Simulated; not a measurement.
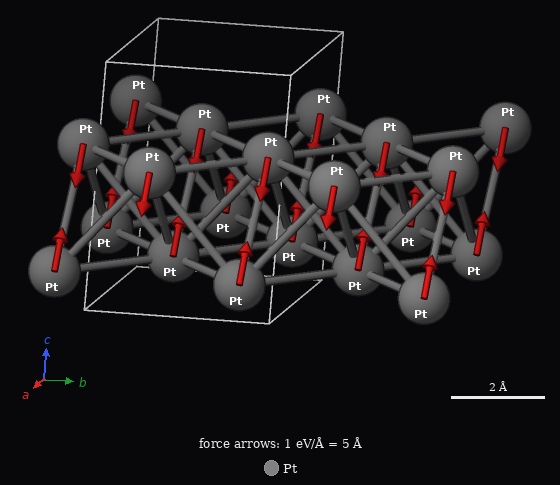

A changed version of a symmetric starting cell of Pt (made from another compound by putting Pt in place of Au), with the computed forces as red arrows. Besides, all lengths are scaled by +4.2 % (volume +13.2 %). Style: ball-and-stick. Shown: the conventional cell (2 times the calculation's cell), repeated 2 × 2 × 1 with one cell outlined, slightly off an axis. Lengths and directions refer to the drawn axes.

Computed with an electronic-structure code, DFT PBE, scalar-relativistic, plane waves, PAW. (plane-wave cutoff 420 eV; k-point mesh 14 × 14 × 8; occupations gaussian; smearing width 0.1 eV; no spin polarisation)

Q: Where do the forces point?

A: The atoms keep their fractional coordinates. No relaxation follows. The starting cell wasn't computed here and needn't be at equilibrium, so the pressure needn't be due to the change alone. The pressure is −27.3 GPa (not all of it need come from the change, since the unchanged cell can be under pressure at this level too). The principal stresses (compression positive) are −25.1 GPa roughly along [2 0 −1], −26.1 GPa roughly along b, −30.7 GPa along [1 0 1]. The largest forces, 0.21 eV/Å, act on 2 Pt atoms of the calculation's cell. Among the bonded contacts that change: Pt–Pt 3.052 → 3.181 Å, Pt–Pt 3.001 → 3.128 Å, Pt–Pt 2.982 → 3.108 Å, Pt–Pt 2.917 → 3.040 Å. The space group stays P-1 (No. 2).

Timing: the PBE single point behind this (2 atoms in its input) took 42 s on one thread (processor not recorded). Command: `dft run input.yaml --threads 1 --pin off --max-ram 1331MiB --backend cpu --events-out ev --progress --plain --runs-dir out`. The program was a development build.
